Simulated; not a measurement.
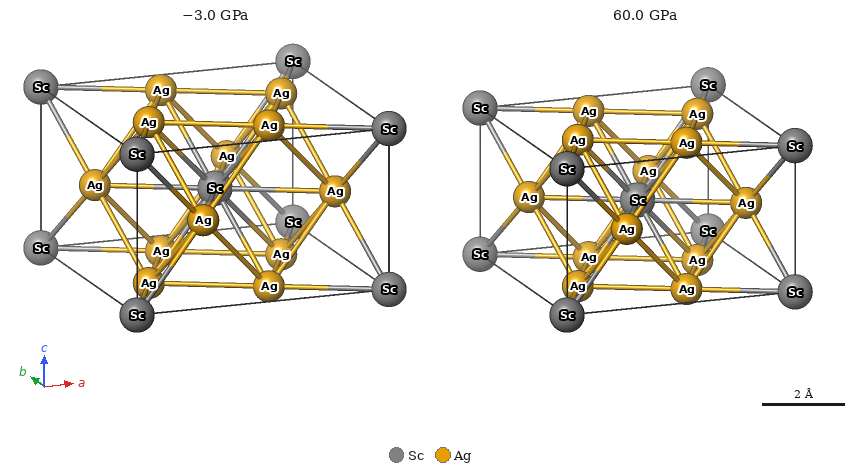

Crystalline ScAg₄ (set up in I4/m), relaxed (cell and atoms) at several target pressures. The picture shows the first and the last member. Style: ball-and-stick. Shown: the conventional cell (2 times the calculation's cell), slightly off an axis. Lengths and directions refer to the drawn axes.

Computed with an electronic-structure code: DFT PBEsol, scalar-relativistic, plane waves, PAW. Settings: plane-wave cutoff 420 eV; k-point mesh 10 × 10 × 10 at −3.0 to 15.0, 12 × 12 × 12 at 30.0 and 60.0 GPa; occupations gaussian; smearing width 0.1 eV; no spin polarisation; cell and atoms relaxed; force threshold 0.008 eV/Å.

```csv
pressure (GPa),volume (Å³/atom),a (Å),c (Å)
−3.0,17.674,6.585,4.076
0.0,17.180,6.523,4.038
3.0,?,?,?
8.0,16.173,6.393,3.958
15.0,15.518,6.304,3.904
30.0,14.485,6.157,3.821
60.0,13.157,5.959,3.705
```

One row is withheld. What does the calculation give there?

Murnaghan's form V = V₀(1 + B′P/B₀)^(−1/B′), with V₀ = 17.180 Å³ from the row at zero pressure, fits the other rows with B₀ = 116 GPa and B′ = 4.56 (largest miss 0.015 Å³). At 3.0 GPa it gives 17.180 × (1 + 4.56 × 3.0/116)^(−1/4.56) = 16.765 Å³ per atom. The calculation gives 16.759 Å³/atom (a = 6.469 Å, c = 4.004 Å). The estimate is 0.006 Å³/atom too high. From the first member to the last: Ag–Ag 2.950 → 2.666 Å, Ag–Sc 2.945 → 2.664 Å, Ag–Ag 2.920 → 2.641 Å.

The whole series:

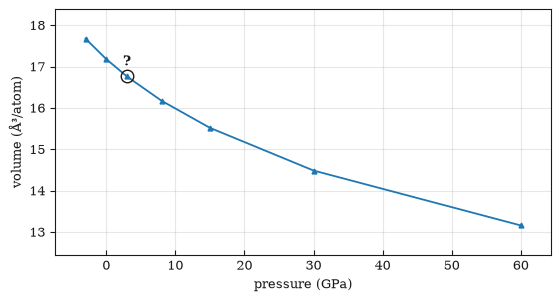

Whether another phase lies lower wasn't checked.

Cost: 7 of the runs behind this (inputs of 5 atoms) took 83 s to 4.3 min of wall time each (median 2.4 min), on one thread of Arm Neoverse V1. Of these: PBEsol cell relaxation, 3.3 min. Launch command: `dft run input.yaml --threads 1 --pin off --max-ram 2560MiB --backend cpu --events-out ev --progress --plain --runs-dir out`. The hosts were shared with other jobs. The program was a development build.
